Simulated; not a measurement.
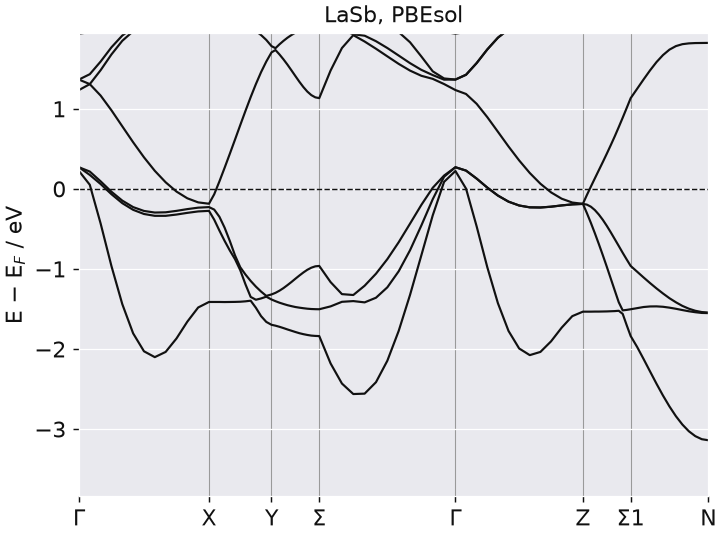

Describe the figure.

Band structure of LaSb, space group I4/mmm (No. 139), 2 atoms in the primitive cell, strain z of 0.02 (a = 4.589 Å, c = 6.620 Å (tetragonal axes)). Level of theory: PBEsol, all-electron LAPW, no spin polarisation, no spin-orbit coupling, 7×7×7 k mesh, Fermi-Dirac smearing of 0.05 eV. Energies are counted from the Fermi level. The path runs straight from each named point to the next.

A metal: 4 bands cross the Fermi level along this path. Bands cross the Fermi level on Γ–X, X–Y, Σ–Γ, Γ–Z and Z–Σ1, and not on Y–Σ and Σ1–N.

Spin-orbit coupling is left out, which matters for La and Sb. Bands are joined in order of energy, so crossings between the computed points show as kinks or gaps. In reduced coordinates of the cell that was run, X is (−0.5, 0, −0.5), Y is (−0.5, −0.24, −0.74), Σ is (−0.37, −0.37, −0.74), Z is (0.5, 0.5, 0), Σ1 is (0.37, 0.37, −0.26) and N is (0, 0, −0.5).

The PBEsol band structure behind this (2 atoms in its input) took 6 s (wall time) on 2 threads of Intel Xeon Platinum 8488C (Sapphire Rapids), with a peak memory of 0.37 GiB. The host was shared with other jobs. The program was a development build.
